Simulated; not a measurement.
## Single-point calculation of GaSb (part 2 of 2)

Continued. System: GaSb (slab, 16 atoms in the cell). Method: DFT PBE+D3(BJ), scalar-relativistic, plane waves, PAW, no spin polarisation; cutoff 420 eV, 2×3×1 k-mesh, Gaussian smearing of 0.1 eV. The structure derives from an entry of the Crystallography Open Database. It belongs to a series of runs on one base structure; here: the slab at its places in the relaxed adsorbed structure.

Geometry of the input (Å; fractional positions):
```
8.6681  0.0000  0.0000
0.0000  6.1293  0.0000
0.0000  0.0000  26.7981
Ga 0.2500  0.5000  0.2985
Ga 0.7500  0.5000  0.2985
Sb 0.5000  0.2500  0.2985
Sb 0.0000  0.2500  0.2985
Ga 0.5000  0.0000  0.3794
Ga 0.0000  0.0000  0.3794
Sb 0.7500  0.7500  0.3794
Sb 0.2500  0.7500  0.3794
Ga 0.7489  0.5064  0.4648
Ga 0.2493  0.5123  0.4664
Sb 0.0002  0.2598  0.4592
Sb 0.4982  0.2578  0.4603
Ga -0.0006  -0.0511  0.5266
Ga 0.4950  -0.0585  0.5265
Sb 0.2461  0.7250  0.5545
Sb 0.7485  0.7269  0.5507
```

### Output, continued
```
  k-point 1: bands = ["-29.2990", "-29.2933", "-29.2871", "-29.2831", "-29.2788", "-29.2749", "-29.2738", "-29.2729", "-29.2705", "-29.2609", "-29.2586", "-29.2579", "-29.2528", "-29.2502", "-29.2445", "-29.2385", "-29.2353", "-29.2246", "-29.2239", "-29.2127", "-29.0106", "-28.9931", "-28.9675", "-28.9606", "-28.9479", "-28.9447", "-28.9302", "-28.8988", "-28.8933", "-28.8774", "-28.8278", "-28.8247", "-28.8201", "-28.8186", "-28.7314", "-28.7303", "-28.7054", "-28.7040", "-28.6863", "-28.6842", "-15.6788", "-15.6688", "-15.6449", "-15.6379", "-15.6294", "-15.6269", "-15.6228", "-15.6226", "-15.6036", "-15.5967", "-15.5893", "-15.5870", "-15.5551", "-15.5511", "-15.5499", "-15.5325", "-15.5313", "-15.5256", "-15.5174", "-15.5162", "-15.5138", "-15.5116", "-15.5084", "-15.5029", "-15.4981", "-15.4957", "-15.4902", "-15.4892", "-15.4815", "-15.4806", "-15.4425", "-15.4358", "-15.4279", "-15.4201", "-15.4169", "-15.3967", "-15.3879", "-15.3780", "-15.3766", "-15.3649", "-11.1872", "-10.4786", "-10.1976", "-10.0293", "-9.9779", "-9.8995", "-9.3455", "-9.1616", "-6.7618", "-6.7469", "-6.6667", "-6.4870", "-6.2537", "-6.0482", "-5.1582", "-3.9558", "-3.3804", "-3.2846", "-3.1124", "-2.9364", "-2.6654", "-2.3779", "-2.3342", "-2.2928", "-2.1788", "-1.7669", "-1.6694", "-1.5078", "-1.3740", "-1.2550", "-1.0717", "-0.8325", "-0.2971", "-0.2687", "0.3319", "0.5017", "0.6939", "1.2436", "1.3676", "1.5580", "1.6403", "2.0302", "2.1589", "2.3776", "2.4259", "2.9106", "3.0421", "3.1993", "3.4998", "3.5325", "3.7141", "3.8646", "3.9675", "4.1650", "4.3562"]
  k-point 2: bands = ["-29.2990", "-29.2932", "-29.2872", "-29.2832", "-29.2785", "-29.2751", "-29.2735", "-29.2734", "-29.2703", "-29.2607", "-29.2587", "-29.2580", "-29.2528", "-29.2502", "-29.2445", "-29.2385", "-29.2349", "-29.2250", "-29.2239", "-29.2127", "-29.0105", "-28.9931", "-28.9675", "-28.9606", "-28.9475", "-28.9451", "-28.9303", "-28.8988", "-28.8933", "-28.8774", "-28.8264", "-28.8260", "-28.8196", "-28.8191", "-28.7314", "-28.7304", "-28.7052", "-28.7043", "-28.6858", "-28.6847", "-15.6752", "-15.6717", "-15.6439", "-15.6382", "-15.6294", "-15.6267", "-15.6244", "-15.6237", "-15.5976", "-15.5941", "-15.5925", "-15.5918", "-15.5538", "-15.5517", "-15.5470", "-15.5445", "-15.5313", "-15.5305", "-15.5115", "-15.5112", "-15.5087", "-15.5083", "-15.5073", "-15.5058", "-15.4992", "-15.4987", "-15.4892", "-15.4877", "-15.4833", "-15.4821", "-15.4390", "-15.4320", "-15.4298", "-15.4223", "-15.4087", "-15.4021", "-15.3876", "-15.3775", "-15.3763", "-15.3666", "-11.1303", "-11.1105", "-10.2706", "-10.2646", "-9.4671", "-9.4203", "-9.2650", "-9.2553", "-6.9922", "-6.9746", "-6.4825", "-6.4678", "-5.2735", "-5.2200", "-4.0552", "-4.0150", "-3.8069", "-3.7870", "-3.2492", "-3.2368", "-3.0865", "-3.0557", "-2.8881", "-2.8833", "-2.2350", "-2.2238", "-2.1226", "-2.0883", "-1.6029", "-1.5186", "-0.9653", "-0.9618", "-0.1305", "-0.1063", "0.8383", "0.8834", "1.3293", "1.3625", "1.8135", "1.9169", "1.9580", "1.9835", "2.4281", "2.4509", "2.7018", "2.7254", "3.0600", "3.0799", "3.4853", "3.5061", "3.8863", "3.8991", "4.0359", "4.0546", "4.1167"]
  k-point 3: bands = ["-29.2990", "-29.2932", "-29.2871", "-29.2831", "-29.2786", "-29.2751", "-29.2738", "-29.2729", "-29.2705", "-29.2609", "-29.2587", "-29.2580", "-29.2528", "-29.2502", "-29.2445", "-29.2385", "-29.2349", "-29.2250", "-29.2239", "-29.2127", "-29.0106", "-28.9931", "-28.9675", "-28.9606", "-28.9475", "-28.9451", "-28.9303", "-28.8988", "-28.8933", "-28.8774", "-28.8264", "-28.8260", "-28.8196", "-28.8191", "-28.7314", "-28.7303", "-28.7052", "-28.7043", "-28.6858", "-28.6847", "-15.6755", "-15.6719", "-15.6440", "-15.6383", "-15.6292", "-15.6265", "-15.6241", "-15.6235", "-15.5976", "-15.5941", "-15.5925", "-15.5917", "-15.5510", "-15.5488", "-15.5451", "-15.5426", "-15.5311", "-15.5299", "-15.5126", "-15.5117", "-15.5107", "-15.5104", "-15.5096", "-15.5076", "-15.4992", "-15.4987", "-15.4886", "-15.4881", "-15.4837", "-15.4816", "-15.4405", "-15.4329", "-15.4313", "-15.4235", "-15.4091", "-15.4029", "-15.3873", "-15.3773", "-15.3759", "-15.3663", "-10.8136", "-10.7945", "-10.1382", "-10.1318", "-9.9032", "-9.8811", "-9.5640", "-9.5525", "-6.4134", "-6.4007", "-6.3254", "-6.3134", "-5.6646", "-5.6360", "-4.9963", "-4.9863", "-3.5211", "-3.5141", "-3.4516", "-3.4417", "-2.8502", "-2.8452", "-2.4886", "-2.4631", "-2.2346", "-2.2136", "-1.8612", "-1.8440", "-1.5223", "-1.4276", "-0.8674", "-0.8580", "-0.1153", "-0.0935", "0.7464", "0.7746", "1.3737", "1.3965", "1.8186", "1.8276", "2.3830", "2.4914", "2.7497", "2.7543", "3.2094", "3.2315", "3.4196", "3.4583", "3.7730", "3.7878", "3.9829", "4.0033", "4.1649", "4.1708", "4.2464"]
```

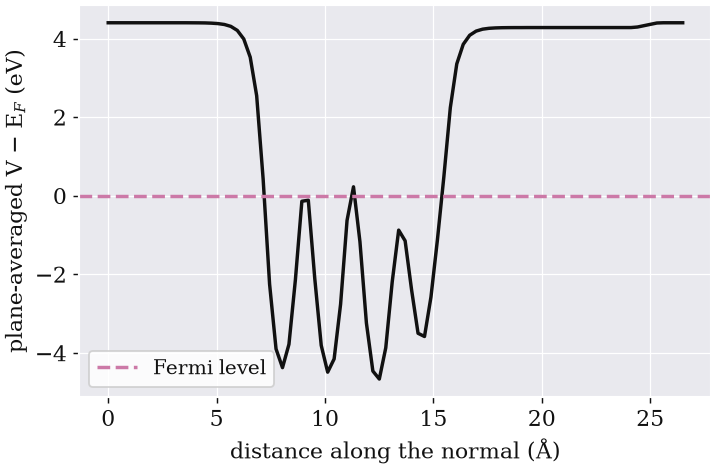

*Plane average of the electrostatic potential energy of an electron across the cell, from the Fermi level.*

The vacuum level lies 4.28 eV above the Fermi level on the upper side and 4.41 eV on the lower.

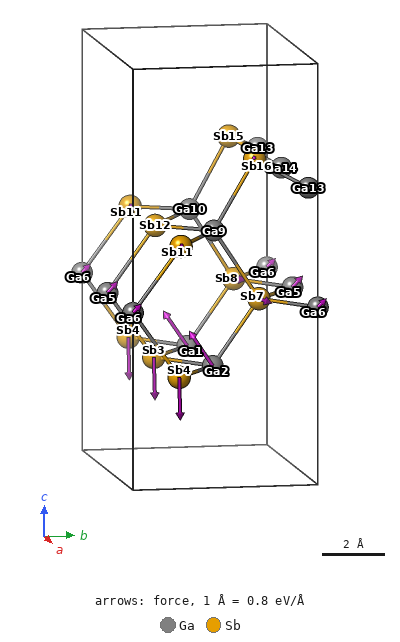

*Forces on the atoms as pink arrows (ball-and-stick view of the cell of the calculation, with the vacuum cut short, seen slightly off an axis; atoms are numbered from 1 in the order of the input); the smallest are left out.*

The largest act on Ga1 (1.16 eV/Å); Sb3, Sb4 (1.15 eV/Å); Ga2 (1.14 eV/Å); Ga5 (0.42 eV/Å), among others. The geometry is not a stationary point of this energy.

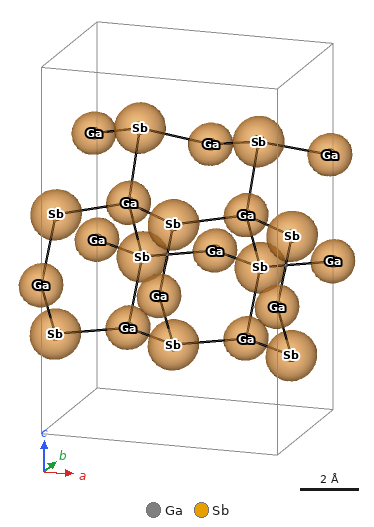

*Isosurface of the valence charge density (pseudo) at 0.8 e/Å³ (orange), seen slightly off an axis. Sticks mark near contacts.*

At this value the density breaks into separate islands; it holds about 70 % of the electrons treated as valence (semicore included). It is pinched off along the Ga–Sb (2.63 Å), Ga–Sb (2.67 Å) and Ga–Sb (2.73 Å) contacts. On the grid the lowest density along these lines, outside the cores, is 0.42 e/Å³ (Ga–Sb, 2.63 Å), 0.38 e/Å³ (Ga–Sb, 2.67 Å) and 0.34 e/Å³ (Ga–Sb, 2.73 Å). The plotted fields are those of the smooth pseudo-waves, so they aren't physical inside the PAW spheres.

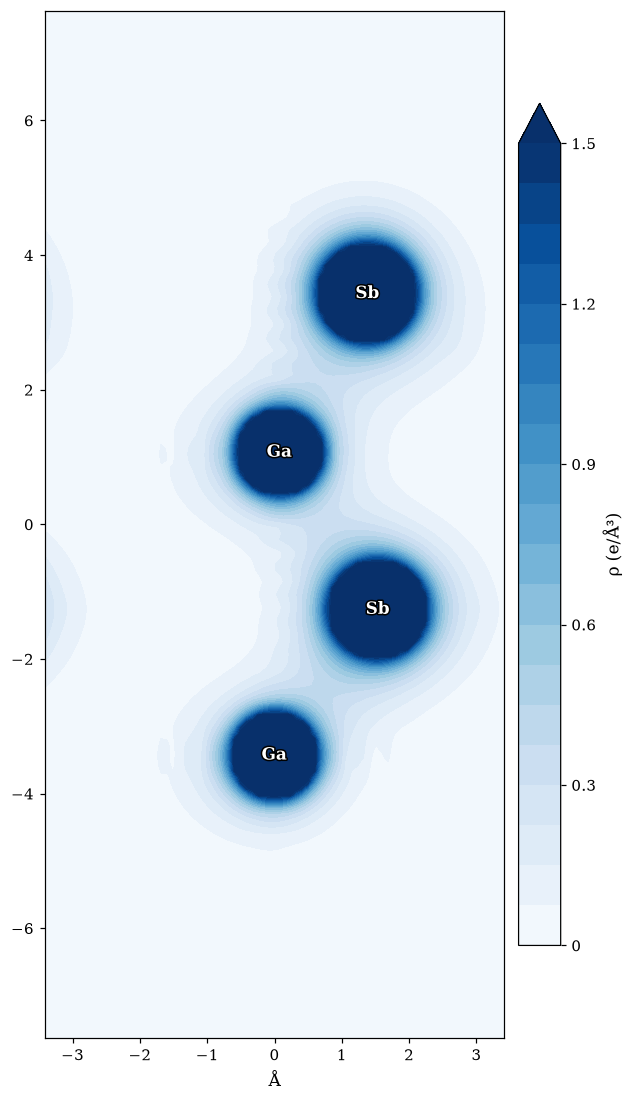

*Valence charge density (pseudo) on the (100) plane of the calculation cell, a cut from vacuum to vacuum.*

Ga–Sb (2.65 Å): the density is about 0.41 e/Å³ at the midpoint. Ga–Sb (2.65 Å): ρ is about 0.41 e/Å³ halfway. Ga–Sb (2.75 Å): ρ is about 0.35 e/Å³ halfway. The density dies away to nearly zero in the vacuum.

Time and hardware: the PBE+D3(BJ) single point behind this (16 atoms in its input) needed 64 s on 4 threads of AMD EPYC 7571, with a peak memory of 3 GiB. Launch command: `dft run input.yaml --threads 4 --pin off --max-ram 10240MiB --backend cpu --events-out ev --progress --plain --runs-dir out`. The host was shared, and the program was a development build.
